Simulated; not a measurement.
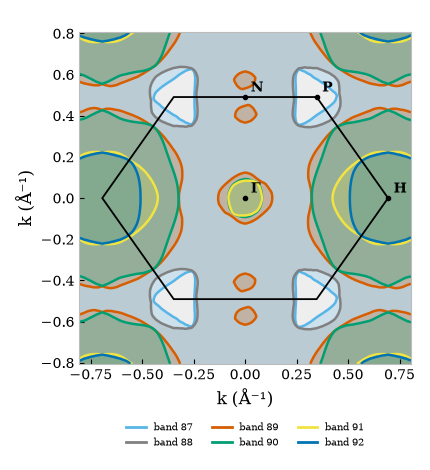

Y4Sb3 in space group I-43d: cut through the Fermi surface in the plane through Γ, H and P, filled states shaded.

Level of theory: DFT r2SCAN, scalar-relativistic, plane waves, PAW; levels and slopes on a dense k mesh at the converged density. No spin polarisation. Mesh 16×16×16, interpolated with the band slopes. Unrelaxed database geometry (residual pressure 4 GPa).

Question: At which labelled points is each band filled?

Answer:
| band | Γ | H | P | N |
| --- | --- | --- | --- | --- |
| band 87 | filled | filled | empty | filled |
| band 88 | filled | filled | empty | filled |
| band 89 | filled | filled | empty | at the level |
| band 90 | filled | filled | empty | at the level |
| band 91 | filled | filled | empty | empty |
| band 92 | empty | filled | empty | empty |

Spin-orbit coupling is left out; with Y and Sb it can split, shift or remove sheets.

Cost: the run behind this (14 atoms in its input) took 11 min on 4 threads of Arm Neoverse N1, with a peak memory of 4.1 GiB. The host was shared, and the program was a development build.
